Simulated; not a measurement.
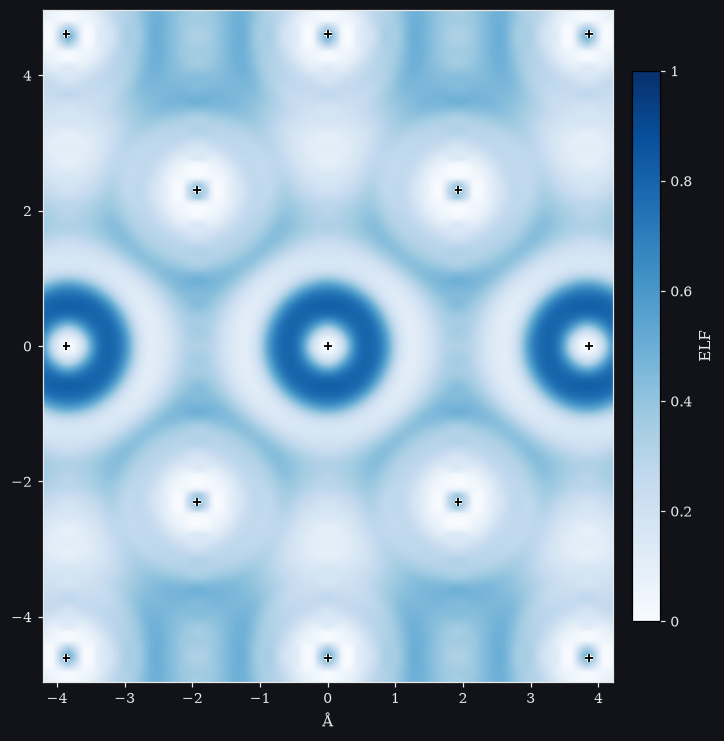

The electron localisation function on a plane through atoms (crosses mark nuclei in the plane).

These are results of DFT PBEsol, scalar-relativistic, plane waves, PAW, not measurements.

Candidates:
A. ZrGa3, a = 3.86 Å, b = 3.86 Å, c = 9.22 Å, α = 90.00°, β = 90.00°, γ = 90.00°. Space group I4/mmm; changed on purpose from its base cell (strain along c alone, the other axes held, atoms relaxed: +2.0 %).
B. SnPt3, a = 3.87 Å, b = 3.87 Å, c = 3.87 Å, α = 90.00°, β = 90.00°, γ = 90.00°. Space group Pm-3m; computed pressure about 30 GPa in this cell.

### Which candidate gave the map?

Candidate A: ZrGa3 on the (100) plane of the conventional cell, which holds Zr and Ga. Zr–Ga (3.01 Å): the ELF is about 0.25 at the midpoint (no localised pair shows between them).

Time and hardware: of two timed runs behind this (inputs of 4 to 8 atoms), the shorter took 29 s of wall time and the longer 44 s, on one thread of Arm Neoverse V2. Among them: PBEsol single point, 44 s. The hosts were shared with other jobs. The program was a development build.
